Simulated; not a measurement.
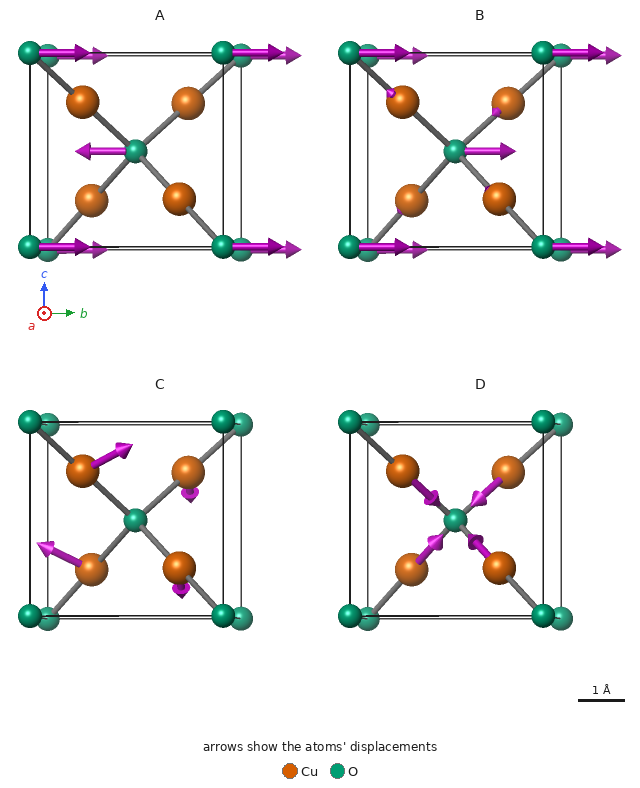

Four optical modes of solid Cu2O at the zone centre, in no order (one member of each degenerate set). Displacements are drawn as purple arrows; their common scale and sign are arbitrary. A ball-and-stick model of the cell of the calculation, seen from a free direction.

Theory: DFT PBE, scalar-relativistic, plane waves, PAW. (plane-wave cutoff 420 eV; k-point mesh 8 × 8 × 8; occupations gaussian; smearing width 0.05 eV; no spin polarisation)

Frequencies are those without the non-analytic (LO–TO) term.

Q: Order them from the lowest to the highest frequency (imaginary ones first).

A: C (71 cm⁻¹), D (337 cm⁻¹), A (496 cm⁻¹), B (608 cm⁻¹). C, T₂u: The O atoms stay at rest; atoms of one kind move against one another, with no net shift of their sublattice; the Cu–O bond lengths don't change to first order, so for these it is a bending, tilting or sliding motion. D, A₂u: The O atoms stay at rest; atoms of one kind move against one another, with no net shift of their sublattice; of the bonds it mainly stretches Cu–O, some lengthening while others shorten. A, T₂g: The Cu atoms stay at rest; all motion is along b; atoms of one kind move against one another, with no net shift of their sublattice. B, T₁u: The kinetic energy is shared as O 78 %, Cu 22 %.

Timing: the PBE phonon run behind this took 2.5 min (wall time) on 2 threads of Intel Xeon at 2.5 GHz (Skylake/Cascade Lake), with a peak memory of 0.73 GiB. The command was `dft run input.yaml --threads 2 --pin off --max-ram 5120MiB --backend cpu --events-out ev --progress --plain --runs-dir out`. The host was shared, so the time is rough. The program was a development build.
